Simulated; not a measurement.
```cif
data_structure
_symmetry_space_group_name_H-M 'P 1'
_symmetry_Int_Tables_number 1
_cell_length_a 3.2822
_cell_length_b 3.2822
_cell_length_c 46.0006
_cell_angle_alpha 90.000
_cell_angle_beta 90.000
_cell_angle_gamma 120.000
_cell_volume 429.17
loop_
_atom_site_label
_atom_site_type_symbol
_atom_site_fract_x
_atom_site_fract_y
_atom_site_fract_z
_atom_site_occupancy
Se1 Se 0.33333 0.66667 0.39445 1
Mo1 Mo 0.00000 0.00000 0.43083 1
Se2 Se 0.33333 0.66667 0.46721 1
Se3 Se 0.00000 0.00000 0.53281 1
Mo2 Mo 0.66667 0.33333 0.56914 1
Se4 Se 0.00000 0.00000 0.60556 1
```

Computed without spin polarisation.

The calculation used DFT PBE+D3(BJ), scalar-relativistic, plane waves, PAW.

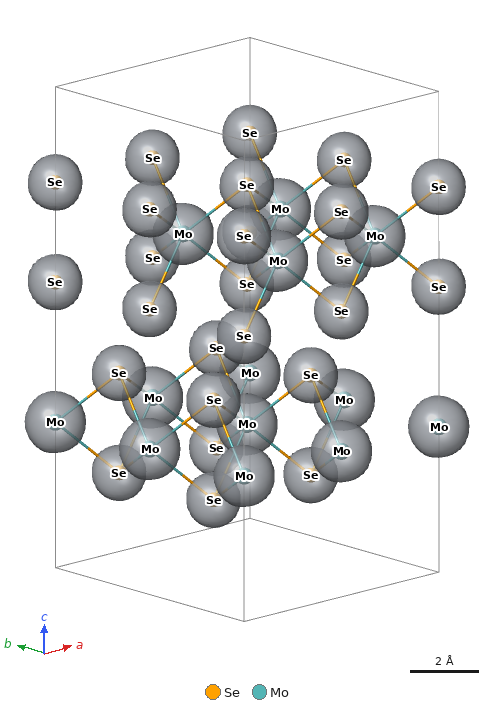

MoSe$_{2}$ (slab). Isosurface of the valence charge density (pseudo) at 1 e/Å³ (grey), seen at an oblique angle. Sticks mark near contacts.

What does this surface tell about the bonding?

At this value the density breaks into separate islands; it holds about 70 % of the electrons treated as valence (semicore included). It bridges none of the near contacts. It is pinched off along the sampled Mo–Se (2.53 Å) contacts. On the grid the lowest density along these lines, outside the cores, is 0.53 e/Å³ (Mo–Se, 2.53 Å).

Metal or insulator at this level of theory?

It is gapped, with a Kohn–Sham gap of 1.1 eV at the computed k-points (the band edges may lie off the mesh, which would make the gap smaller).

Timing: the PBE+D3(BJ) relaxation behind this (6 atoms in its input) needed 55 s of wall time on 4 threads of Intel Xeon Platinum 8488C (Sapphire Rapids), with a peak memory of 1.3 GiB. The command was `dft run input.yaml --threads 4 --pin off --max-ram 10240MiB --backend cpu --events-out ev --progress --plain --runs-dir out`. The host was shared with other jobs. The program was a development build.
